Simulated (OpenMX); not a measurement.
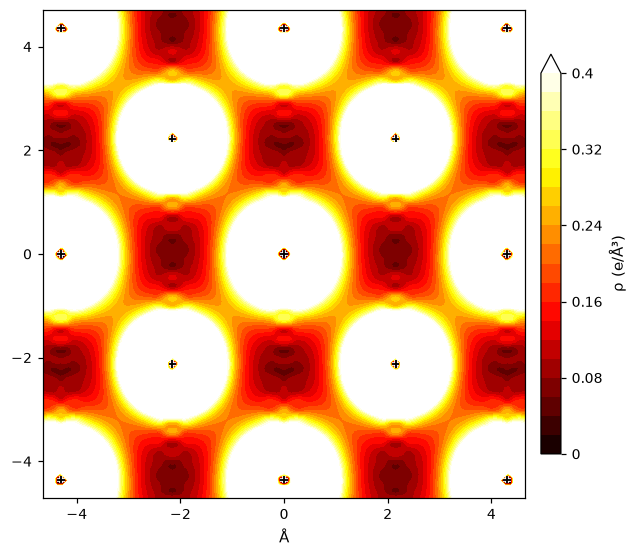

The valence pseudo-density on a plane through atoms (crosses mark nuclei in the plane).

All numbers below come from Kohn-Sham DFT of a periodic cell, LDA, OpenMX 2013 LDA set in OpenMX.

Candidates:
A. Ti, a = 2.77 Å, b = 2.84 Å, c = 2.86 Å, α = 106.34°, β = 111.98°, γ = 107.92°. Space group P-1; changed on purpose from its base cell (cell strained at random at fixed volume); computed pressure about −14 GPa in this cell.
B. C, a = 3.52 Å, b = 3.52 Å, c = 3.52 Å, α = 90.00°, β = 90.00°, γ = 90.00°. Space group Fd-3m; computed pressure about 9 GPa in this cell.
C. SnSb, a = 7.46 Å, b = 4.31 Å, c = 4.35 Å, α = 90.00°, β = 124.83°, γ = 90.00°. Space group Cm; changed on purpose from its base cell (atom 2 moved by [0.0247, 0.0143, 0.041] A); spin-polarised.

### Which candidate gave the map?

Candidate C: SnSb on the (100) plane of the conventional cell, which holds Sb and Sn. Sn–Sb (3.03 Å): the density is about 0.25 e/Å³ at the midpoint. Sn–Sb (3.10 Å): the density is about 0.22 e/Å³ at the midpoint.

Run times: 3 timed runs behind this took 68 s to 4.7 min of wall time each, on one thread of Arm Neoverse V1 or Arm Neoverse V2. For example: LDA single point, 2.1 min. The hosts were shared, so the times are rough.
